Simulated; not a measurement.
**SrSn$_{2}$As$_{2}$: band-structure calculation**

SrSn$_{2}$As$_{2}$ (R-3m, 5 atoms in the cell), computed with DFT PBEsol, spin-orbit coupling, plane waves, PAW.

The structure derives from an entry of the Crystallography Open Database.

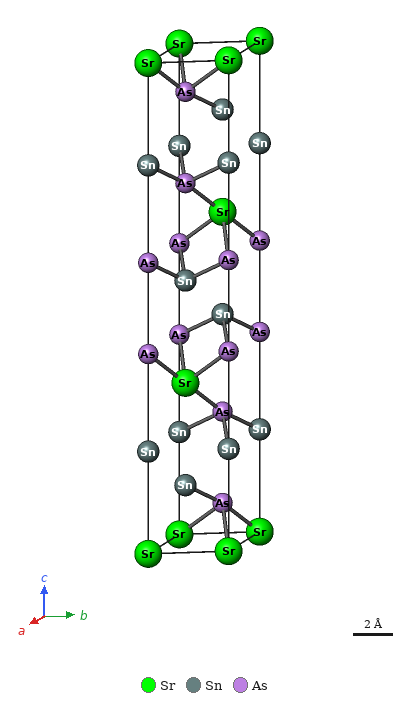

Figure 1. The structure (ball-and-stick view of the cell 3 times as large as that of the calculation, set on its symmetry axes, seen slightly off an axis). Near neighbours in the crystal (not all of them lie inside the picture): Sr has 6 As at 3.12 Å; Sn has 3 As at 2.78 Å; As has 3 Sn at 2.78 Å and 3 Sr at 3.12 Å.

### Summary

| quantity | value |
| --- | --- |
| outcome | converged |
| space group (tolerance 0.01 Å) | R-3m (166) |
| electrons treated | 68 |
| free energy | −25025.6389 eV |
| Fermi energy | 9.932 eV |
| gap on the k-point mesh | 0.05 eV |
| gap on the band path | 0.03 eV |
| net moment of the cell | 0.00 μB |
| integrated absolute moment | 0.00 μB |
| pressure | −0.02 GPa |
| largest force (length of the vector) | 0.002 eV/Å |
| hardware | 2 threads of Intel Xeon @ 2.90GHz (Ice Lake), 64 GiB of memory available, shared host |
| wall time | 5 min (CPU time 9.9 min) |
| peak memory | 2.7 GiB |

### The input
```yaml
crystal:
  lattice:
    - [2.1069136193, 1.2164271452, 8.8149796694]
    - [-2.1069136193, 1.2164271452, 8.8149796694]
    - [0.0, -2.4328542905, 8.8149796694]
  atoms:
    - { symbol: Sr, position: [0.0, 0.0, 0.0] }
    - { symbol: Sn, position: [0.2084653764, 0.2084653764, 0.2084653764] }
    - { symbol: Sn, position: [0.7915346236, 0.7915346236, 0.7915346236] }
    - { symbol: As, position: [0.4069727334, 0.4069727334, 0.4069727334] }
    - { symbol: As, position: [0.5930272666, 0.5930272666, 0.5930272666] }
basis:
  ecutwfc: 420
kpoints:
  mp_grid: { grid: [12, 12, 12] }
  band_path:
    path:
      - [[0.0, 0.0, 0.0], [0.5, 0.5, 0.5], [0.82063817, 0.17936183, 0.5]]
      - [[0.5, -0.17936183, 0.17936183], [0.5, 0.0, 0.0], [0.0, 0.0, 0.0], [0.33968092, -0.33968092, 0.0]]
      - [[0.66031908, 0.0, 0.33968092], [0.5, 0.0, 0.5], [0.0, 0.0, 0.0]]
    npoints: 10
hamiltonian:
  xc: pbesol
scf:
  occupations: { method: gaussian, width: 0.01 }
output:
  forces: true
  stress: true
  eigenvalues: true
  populations: true
  dos: { projected: true, de: 0.02 }
  bader: false
  write_density: true
  write_potential: true
  elf: true
  volumetric_format: npy
magnetization:
  noncollinear: true
  spin_orbit: true
```

Launch command:
```bash
dft run input.yaml --threads 2 --pin off --max-ram 5120MiB --backend cpu --events-out ev --progress --plain --runs-dir out
```

### Log
```
basis.fft_grid_basis auto: the FFT boxes are laid along the combinations [[1, -1, 0], [0, 1, 0], [0, -1, 1]] of the cell's own vectors, 4.214, 9.145 and 4.214 Å long. The dense box has 30×64×30 points. Along the cell's own vectors, as sized, it would have 64×64×64, 4.55 times as many. Of the 12 symmetry operations that the crystal satisfies within crystal.symmetry.tolerance (time reversal apart; of a slab, those that keep its plane) the dense box along the cell's own vectors carries 12, and the one as laid loses 8 of those. basis.fft_grid_basis: typed keeps the cell's own vectors: state it where this run's energies or levels are differenced outside the engine with another run's, or held beside a run that keeps those vectors. Those combinations have planes normal to reciprocal vector 3, as the cell's own vectors have. Each planar average written beside output.write_density, output.write_potential has a row for each plane of the box: 30. The volumetric files lie along those combinations, not along the cell's own vectors: a cube or XSF file states them, and fields.json those of NumPy files.
Engine: dft, x86_64-unknown-linux-gnu
Pseudopotentials: kind: paw_fr
Pseudopotential: Sr, paw_fr, valence charge 10, recommended cutoff 420 eV (normal), Sr.paw#standard-fr
Pseudopotential: Sn, paw_fr, valence charge 14, recommended cutoff 420 eV (normal), Sn.paw#standard-fr
Pseudopotential: As, paw_fr, valence charge 15, recommended cutoff 420 eV (normal), As.paw#standard-fr
Functional definition: PBEsol
  exchange = pbesol_x
  correlation = pbesol_c
non-collinear run that drives no moment, with spin-orbit: no starting moment large enough to seed its density (crystal.atoms[].spin), no starting occupations that ask for one, no magnetisation constraint and no magnetic field, so the semilocal B_xc is pinned to zero
Crystal: 5 atoms, lattice volume = 135.552 Å³
Basis set: ecut = 420 eV, 2603 PW (Γ), FFT grids on a1−a2, a2, −a2+a3, exchange–correlation on 60×128×60 points (8 copies of the dense FFT grid, shifted against one another)
Bands: 82, of which v1, the nominal top of the filled ones, is band 68 counted from 1 (67 counted from 0)
Symmetry: 12 space group operations + 12 with time reversal
Magnetic group: BNS 166.98 (UNI 1328), of the structure as read, at distance tolerance 5.1e-5 Å
k-points: 189 of 1728
Projection manifold: j_resolved (fully-relativistic pseudo-atomic orbitals)
Non-local potential: Sr, projectors of the file, l = 0: 3, l = 1: 4, l = 2: 4
Non-local potential: Sn, projectors of the file, l = 0: 2, l = 1: 4, l = 2: 4, l = 3: 4
Non-local potential: As, projectors of the file, l = 0: 2, l = 1: 4, l = 2: 6, l = 3: 2
PAW form: soft (Blöchl's): semilocal exchange-correlation on the pseudo side does not see the compensation charge
PAW frozen core: Sr, regenerated for the run's functional, and the local potential with it (the file was generated under x = pbe(κ = 0.804, μ = 0.2195149727645171), c = pbe(β = 0.06672455060314922))
PAW frozen core: Sn, regenerated for the run's functional, and the local potential with it (the file was generated under x = pbe(κ = 0.804, μ = 0.2195149727645171), c = pbe(β = 0.06672455060314922))
PAW frozen core: As, regenerated for the run's functional, and the local potential with it (the file was generated under x = pbe(κ = 0.804, μ = 0.2195149727645171), c = pbe(β = 0.06672455060314922))
PAW one-centre angular grid: Sr, 110 points (default); XC on 64 Gauss nodes
PAW one-centre angular grid: Sn, 590 points (default); XC on 64 Gauss nodes
PAW one-centre angular grid: As, 590 points (default); XC on 64 Gauss nodes
Initial density: superposition of atomic densities (chi_scale 0.1, normalization cell, long waves kept (reshape's long-wave potential 0.28 eV rms))
Initial wavefunctions: pseudopotential atomic-orbital guess
Functional: x = pbesol(κ = 0.804, μ = 0.12345679012345678), c = pbesol(β = 0.046)
SCF iter   1: F=—  HF=-25029.740830 eV  |F-HF|=—  |Δ(HF+E_count)|=         —  Δρ=4.56e-2  dr2=2.93e1  dr2_m=0.00e0 (ungated)  ethr=3.10e-3  |M|=0.00e0 ∫|m|=0.00e0 μB  |m|>n=0.0e0 m-floor=0.0e0 τ_xc=0.0e0  β_m=0.30  ⟨swp⟩=9.5  Hψ=41002  notcnv=0  defer=52
preconditioner: auto → Kerker (q_TF=auto, 2.432 Å⁻¹)  [metal: Δε(μ)=0.009 eV  Ē_g=14.930 eV  σ=0.010 eV  W_gap=0.41  n_scr=36 (ndim 8)  ℏωp=21.2 eV  f_vac=0.000  D(μ)=1.24/eV (n_scr^D=2)]
spin=Noncollinear: Kerker preconditioning applied to the charge; magnetization (m_x, m_y, m_z) channels mix plain (no charge-response kernel on spin).
SCF iter   2: F=—  HF=-25028.212339 eV  |F-HF|=—  |Δ(HF+E_count)|=    1.53e0  Δρ=3.53e-2  dr2=1.86e1  dr2_m=0.00e0 (ungated)  ethr=3.10e-3  |M|=0.00e0 ∫|m|=0.00e0 μB  |m|>n=0.0e0 m-floor=0.0e0 τ_xc=0.0e0  β_m=0.65  ⟨swp⟩=2.8  Hψ=9960  notcnv=0  defer=1450
preconditioner: auto → Resta (q_TF=auto, 2.432 Å⁻¹)  ε∞=2.9  [insulator: Δε(μ)=0.015 eV  Ē_g=15.595 eV  σ=0.010 eV  W_gap=0.53  n_scr=36 (ndim 8)  ℏωp=21.6 eV  f_vac=0.000  D(μ)=0.92/eV (n_scr^D=2)  ε∞_Penn≈2.9]
spin=Noncollinear: Resta preconditioning applied to the charge; magnetization (m_x, m_y, m_z) channels mix plain (no charge-response kernel on spin).
SCF iter   3: F=—  HF=-25025.684381 eV  |F-HF|=—  |Δ(HF+E_count)|=    2.53e0  Δρ=8.45e-3  dr2=1.99e-1  dr2_m=0.00e0 (ungated)  ethr=3.10e-3  |M|=0.00e0 ∫|m|=0.00e0 μB  |m|>n=0.0e0 m-floor=0.0e0 τ_xc=0.0e0  β_m=0.61  ⟨swp⟩=4.8  Hψ=18310  notcnv=0  defer=1316
SCF iter   4: F=—  HF=-25025.640768 eV  |F-HF|=—  |Δ(HF+E_count)|=   4.36e-2  Δρ=3.74e-3  dr2=2.29e-2  dr2_m=0.00e0 (ungated)  ethr=2.93e-4  |M|=0.00e0 ∫|m|=0.00e0 μB  |m|>n=0.0e0 m-floor=0.0e0 τ_xc=0.0e0  β_m=0.71  ⟨swp⟩=3.3  Hψ=16899  notcnv=0  defer=1254
SCF iter   5: F=—  HF=-25025.639395 eV  |F-HF|=—  |Δ(HF+E_count)|=   1.37e-3  Δρ=1.26e-3  dr2=2.12e-3  dr2_m=0.00e0 (ungated)  ethr=3.36e-5  |M|=0.00e0 ∫|m|=0.00e0 μB  |m|>n=0.0e0 m-floor=0.0e0 τ_xc=0.0e0  β_m=0.70  ⟨swp⟩=2.7  Hψ=14468  notcnv=0  defer=1254
SCF iter   6: F=—  HF=-25025.639021 eV  |F-HF|=—  |Δ(HF+E_count)|=   3.74e-4  Δρ=3.41e-4  dr2=2.19e-4  dr2_m=0.00e0 (ungated)  ethr=3.12e-6  |M|=0.00e0 ∫|m|=0.00e0 μB  |m|>n=0.0e0 m-floor=0.0e0 τ_xc=0.0e0  β_m=0.79  ⟨swp⟩=2.0  Hψ=14246  notcnv=0  defer=1254
SCF iter   7: F=—  HF=-25025.639058 eV  |F-HF|=—  |Δ(HF+E_count)|=   3.74e-5  Δρ=9.02e-5  dr2=1.60e-5  dr2_m=0.00e0 (ungated)  ethr=3.21e-7  |M|=0.00e0 ∫|m|=0.00e0 μB  |m|>n=0.0e0 m-floor=0.0e0 τ_xc=0.0e0  β_m=0.88  ⟨swp⟩=2.0  Hψ=9012  notcnv=0  defer=1254
SCF iter   8: F=—  HF=-25025.638949 eV  |F-HF|=—  |Δ(HF+E_count)|=   1.09e-4  Δρ=2.20e-5  dr2=7.51e-7  dr2_m=0.00e0 (ungated)  ethr=2.36e-8  |M|=0.00e0 ∫|m|=0.00e0 μB  |m|>n=0.0e0 m-floor=0.0e0 τ_xc=0.0e0  β_m=0.87  ⟨swp⟩=2.0  Hψ=11041  notcnv=0  defer=1254
SCF iter   9: F=-25025.638949 eV  HF=-25025.638949 eV  |F-HF|=5.33e-8  |Δ(HF+E_count)|=   1.69e-7  Δρ=5.50e-6  dr2=9.67e-8  dr2_m=0.00e0 (ungated)  ethr=1.47e-10  |M|=0.00e0 ∫|m|=0.00e0 μB  |m|>n=0.0e0 m-floor=0.0e0 τ_xc=0.0e0  ⟨swp⟩=19.4  Hψ=71030  notcnv=0
SCF 1 converged in 9 iterations: F = -25025.638949 eV  dr2 = 9.67e-8
  greatest PAW one-centre occupation: 0.999 electrons in one spin orbital (limit 2), on the As atom at site 4 (counted from 0), in its partial waves of l = 2
NSCF: frozen V_eff on 73 k-points
SCF converged after 9 iterations
Magnetization: |M| = 0.0000 μB,  M = (+0.0000, +0.0000, +0.0000) μB
Absolute magnetization: 0.0000 μB (∫|m|)
  site 0: m = (+0.0000, +0.0000, +0.0000) μB, |m| = 0.0000 μB  (R = 1.29 Å)
  site 1: m = (+0.0000, +0.0000, +0.0000) μB, |m| = 0.0000 μB  (R = 1.15 Å)
  site 2: m = (+0.0000, +0.0000, +0.0000) μB, |m| = 0.0000 μB  (R = 1.15 Å)
  site 3: m = (+0.0000, +0.0000, +0.0000) μB, |m| = 0.0000 μB  (R = 1.15 Å)
  site 4: m = (+0.0000, +0.0000, +0.0000) μB, |m| = 0.0000 μB  (R = 1.15 Å)
Free energy (F): -25025.638949 eV
Harris-Foulkes:  -25025.638949 eV  (|F-HF|=5.33e-8)
Internal energy: -25025.638949 eV  (E = F + TS)
E sigma→0 (E₀):  -25025.638949 eV
Entropy (-TS):   -0.000000 eV (-0.000 meV/atom)
Fermi energy:    9.932438 eV
--- Per-component energies (eV) ---
  E_band       = -759.030515
  E_kinetic    = 827.116563
  E_local      = -6305.383383  (includes V_loc(G=0)·N_el)
  E_nonlocal   = -1193.910773
  E_hartree    = 3357.687517
  E_xc         = -1089.703869
  E_vxc        = -515.990327  (∫ρ·V_xc dr)
  E_paw        = -14364.337112  (= ΣΔE_a)
  E_vpaw       = -286.242859  (= ΣTr[D̂ρ^β])
  E_aug_tail   = 0.000013  (compensation charges beyond the density's cutoff)
  E_ewald      = -6259.758843
  E_core_change = 2.650938  (= ΣΔE_core)
  E_smearing   = -0.000000  (= −TS)
  E_closure    = 0.000000  (closes the sum)
  Σ components = -25025.638949   (vs F -25025.638949, Δ=0.00e0)
--- Forces (eV/Å), atoms counted from 1 ---
  atom   1  Sr     0.00000000     0.00000000    -0.00000000
  atom   2  Sn     0.00000000    -0.00000000     0.00097879
  atom   3  Sn    -0.00000000     0.00000000    -0.00097879
  atom   4  As     0.00000000    -0.00000000     0.00221204
  atom   5  As    -0.00000000     0.00000000    -0.00221204
  max |Σ_I F_I| component: 8.67e-19 eV/Å
--- Stress (GPa, compression-positive) ---
       -0.007214       0.000000       0.000000
        0.000000      -0.007214       0.000000
        0.000000       0.000000      -0.043844
  P = ⅓ Tr σ = -0.0194 GPa (-0.194 kbar)
--- Band table (eV; the first three rows and the last of 189) ---
  k-point 0: bands = ["-26.1503", "-26.1503", "-26.1503", "-26.1503", "-26.1231", "-26.1231", "-26.1230", "-26.1230", "-25.7582", "-25.7582", "-25.4280", "-25.4280", "-25.4280", "-25.4280", "-25.4062", "-25.4062", "-25.4062", "-25.4062", "-25.3916", "-25.3916", "-25.3916", "-25.3916", "-12.5087", "-12.5087", "-12.4930", "-12.4930", "-12.4925", "-12.4925", "-12.4661", "-12.4661", "-11.4845", "-11.4845", "-11.4780", "-11.4780", "-11.4749", "-11.4749", "-11.4273", "-11.4273", "-11.4133", "-11.4133", "-11.4105", "-11.4105", "-8.6116", "-8.6116", "-7.5374", "-7.5374", "-7.3859", "-7.3859", "-2.5696", "-2.5696", "-1.8663", "-1.8663", "1.9170", "1.9170", "5.2226", "5.2226", "7.3190", "7.3190", "7.9119", "7.9119", "8.1121", "8.1121", "8.3228", "8.3228", "8.5752", "8.5752", "9.8533", "9.8533", "10.0795", "10.0795", "10.7274", "10.7274", "11.0062", "11.0062", "12.4032", "12.4032", "12.6228", "12.6228", "12.7994", "12.7994", "12.9403", "12.9403"]
  k-point 1: bands = ["-26.1504", "-26.1504", "-26.1503", "-26.1503", "-26.1232", "-26.1232", "-26.1231", "-26.1231", "-25.7573", "-25.7573", "-25.4279", "-25.4279", "-25.4279", "-25.4279", "-25.4062", "-25.4062", "-25.4060", "-25.4060", "-25.3917", "-25.3917", "-25.3915", "-25.3915", "-12.5083", "-12.5083", "-12.4953", "-12.4953", "-12.4898", "-12.4898", "-12.4663", "-12.4663", "-11.4846", "-11.4846", "-11.4783", "-11.4783", "-11.4730", "-11.4730", "-11.4279", "-11.4279", "-11.4151", "-11.4151", "-11.4094", "-11.4094", "-8.6148", "-8.6148", "-7.5383", "-7.5383", "-7.3974", "-7.3974", "-2.5002", "-2.5002", "-1.8253", "-1.8253", "1.9622", "1.9622", "5.0389", "5.0389", "7.2103", "7.2103", "7.7952", "7.7952", "7.9653", "7.9653", "8.0530", "8.0530", "8.2583", "8.2583", "9.7852", "9.7852", "10.4280", "10.4280", "11.0276", "11.0276", "11.2187", "11.2187", "12.1273", "12.1273", "12.4609", "12.4609", "12.6782", "12.6782", "12.8186", "12.8186"]
  k-point 2: bands = ["-26.1505", "-26.1505", "-26.1503", "-26.1503", "-26.1233", "-26.1233", "-26.1231", "-26.1231", "-25.7551", "-25.7551", "-25.4279", "-25.4279", "-25.4276", "-25.4276", "-25.4062", "-25.4062", "-25.4057", "-25.4057", "-25.3916", "-25.3916", "-25.3913", "-25.3913", "-12.5073", "-12.5073", "-12.4972", "-12.4972", "-12.4868", "-12.4868", "-12.4669", "-12.4669", "-11.4843", "-11.4843", "-11.4784", "-11.4784", "-11.4688", "-11.4688", "-11.4298", "-11.4298", "-11.4183", "-11.4183", "-11.4079", "-11.4079", "-8.6241", "-8.6241", "-7.5423", "-7.5423", "-7.4259", "-7.4259", "-2.2979", "-2.2979", "-1.7067", "-1.7067", "2.0740", "2.0740", "4.5522", "4.5522", "6.4832", "6.4832", "7.5743", "7.5743", "7.7622", "7.7622", "7.8510", "7.8510", "8.0470", "8.0470", "9.1786", "9.1786", "10.8274", "10.8274", "11.3691", "11.3691", "11.5813", "11.5813", "11.6886", "11.6886", "12.4229", "12.4229", "12.5962", "12.5962", "12.7891", "12.7891"]
  k-point 188: bands = ["-26.1503", "-26.1503", "-26.1503", "-26.1503", "-26.1231", "-26.1231", "-26.1231", "-26.1231", "-25.7582", "-25.7582", "-25.4280", "-25.4280", "-25.4280", "-25.4280", "-25.4062", "-25.4062", "-25.4062", "-25.4062", "-25.3916", "-25.3916", "-25.3916", "-25.3916", "-12.5087", "-12.5087", "-12.4930", "-12.4930", "-12.4925", "-12.4925", "-12.4660", "-12.4660", "-11.4845", "-11.4845", "-11.4780", "-11.4780", "-11.4749", "-11.4749", "-11.4273", "-11.4273", "-11.4133", "-11.4133", "-11.4105", "-11.4105", "-8.6117", "-8.6117", "-7.5379", "-7.5379", "-7.3859", "-7.3859", "-2.3039", "-2.3039", "-2.2055", "-2.2055", "2.2607", "2.2607", "4.5028", "4.5028", "7.8833", "7.8833", "8.0890", "8.0890", "8.2745", "8.2745", "8.4668", "8.4668", "8.5918", "8.5918", "9.2915", "9.2915", "9.9892", "9.9892", "11.1514", "11.1514", "11.4629", "11.4629", "11.6391", "11.6391", "11.8850", "11.8850", "12.0406", "12.0406", "12.8388", "12.8388"]
--- Löwdin populations: 5 sites ---
  site symbol       q [e]
     0     Sr      8.4195
     1     Sn     13.8088
     2     Sn     13.8088
     3     As     15.7908
     4     As     15.7908
  spilling = 0.005607 (of n_electrons = 68.000000)
```

### File populations.tsv
```
# site	symbol	l	j	q
# orbitals = lowdin
# n_electrons = 68.000000
# spilling = 0.005607
0	Sr	0_4S	0.5	1.971971
0	Sr	0_5S	0.5	0.471357
0	Sr	1_4P	0.5	1.992695
0	Sr	1_4P	1.5	3.983493
1	Sn	0_5S	0.5	1.646278
1	Sn	1_5P	0.5	0.771346
1	Sn	1_5P	1.5	1.396239
1	Sn	2_4D	1.5	3.998060
1	Sn	2_4D	2.5	5.996853
2	Sn	0_5S	0.5	1.646278
2	Sn	1_5P	0.5	0.771346
2	Sn	1_5P	1.5	1.396239
2	Sn	2_4D	1.5	3.998060
2	Sn	2_4D	2.5	5.996853
3	As	0_4S	0.5	1.714952
3	As	1_4P	0.5	1.391951
3	As	1_4P	1.5	2.685122
3	As	2_3D	1.5	3.999542
3	As	2_3D	2.5	5.999271
4	As	0_4S	0.5	1.714952
4	As	1_4P	0.5	1.391951
4	As	1_4P	1.5	2.685122
4	As	2_3D	1.5	3.999542
4	As	2_3D	2.5	5.999271
```

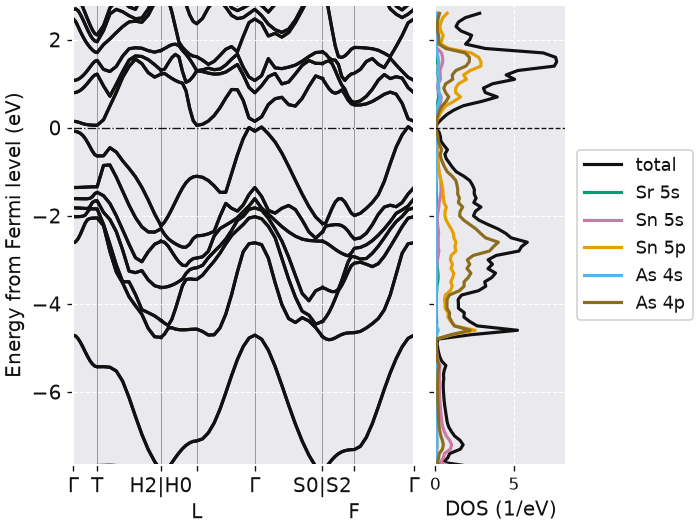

Figure 2. Band structure along Γ–T–H2|H0–L–Γ–S0|S2–F–Γ and density of states (projected on Löwdin-orthogonalised atomic shells), with energies from the Fermi level.

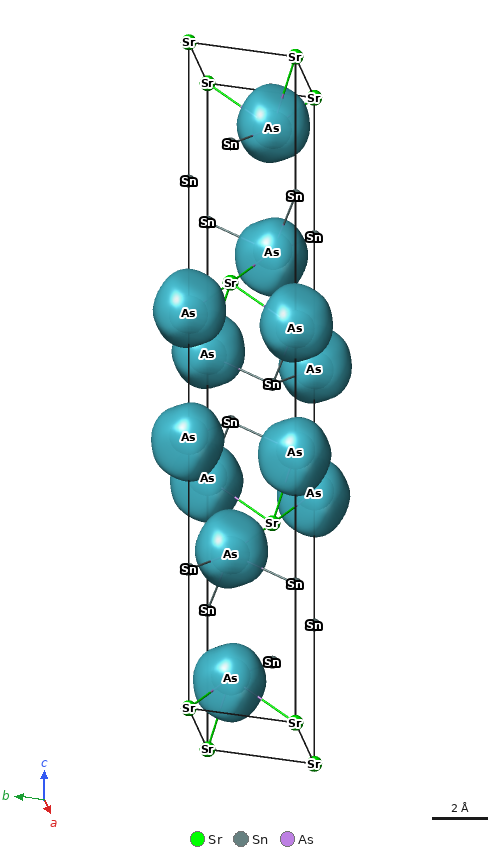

Figure 3. Isosurface of the electron localisation function at 0.6 (cyan), seen at an oblique angle. Core shells and regions of very low density are left out. Sticks mark near contacts. The outline is the cell set on symmetry axes. Profiles from the grid: Sn–As (2.78 Å): the ELF is about 0.55 at the midpoint. In a PAW calculation such maps are meaningful between the atoms, not at the nuclei.

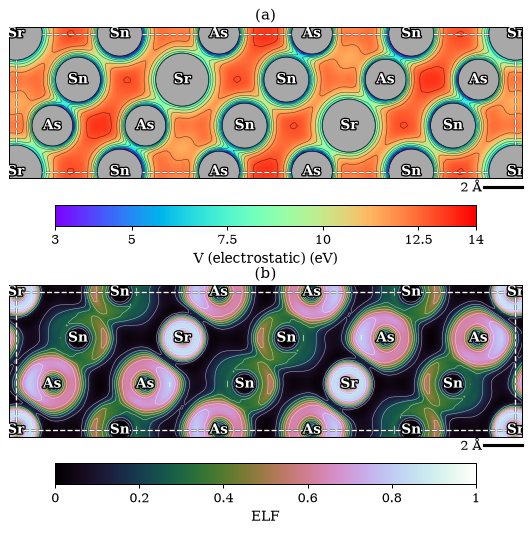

Figure 4. (a) electrostatic potential (local pseudopotential plus Hartree) felt by an electron; (b) electron localisation function on the (110) plane of the conventional cell. Grey discs, where drawn, cover atomic cores. The section cuts through Sr, Sn and As sites. Sn–As (2.78 Å): the ELF is about 0.55 at the midpoint. Sr–As (3.12 Å): the ELF peaks at about 0.70 in the valence shell of As, 1.1 Å from its nucleus, and drops to about 0.10 between the two atoms, which marks ionic bonding with no shared pair. The strong features right at Sr lie inside the PAW spheres (semicore, d or f shells) and say nothing about bonding. Outside the cores the potential energy rises away from the atoms and is highest about 2.4 Å from the nearest atoms; outside the discs it spans about 10 eV, and its zero is arbitrary.
